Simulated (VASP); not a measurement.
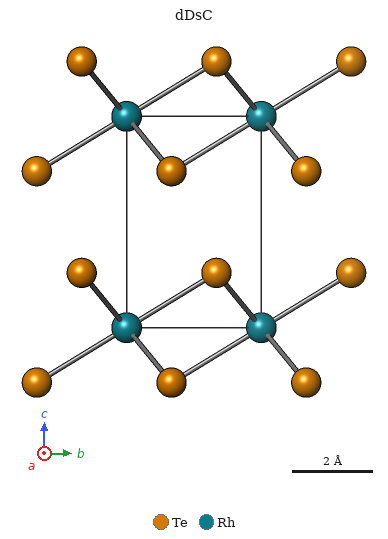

A crystal of Te2Rh (set up in P-3m1), relaxed (cell and atoms) with several dispersion corrections. The picture shows the result with dDsC. The picture is a ball-and-stick view of the cell of the calculation, seen along the a axis.

Computed with VASP 6.6.1: revPBE VASP PAW PBE potentials, recommended. Set-up: plane-wave cutoff 600 eV; k-point mesh 8 × 8 × 5; occupations fermi-dirac; smearing width 0.05 eV; no spin polarisation.

```
dispersion correction  volume (Å³/atom)  a (Å)  c (Å)
               D3(BJ)                 ?      ?      ?
                 dDsC            23.479  3.912  5.316
                   D3            23.058  3.936  5.157
                   D2            23.323  3.883  5.358
                   D4            22.713  3.880  5.227
```

Estimate the missing row from the others, and compare with the calculation.

Answer. With D3(BJ) the volume is the smallest of the series, below D4 (22.713). The calculation gives 22.590 Å³/atom (a = 3.880 Å, c = 5.199 Å). In order of volume: D3(BJ) < D4 < D3 < D2 < dDsC; the spread is 3.9 %.

Time and hardware: 5 timed runs behind this (inputs of 3 atoms) took 6.7 to 15 min of wall time each (median 8.2 min), on one MPI rank of AMD EPYC 7R13 (Zen 3). Among them: revPBE+D4 cell relaxation, 8.1 min; revPBE+D2 cell relaxation, 15 min. Launch command: `mpirun -np 1 vasp_std > vasp.out`. This isn't a like-for-like benchmark. The hosts were shared with other jobs.
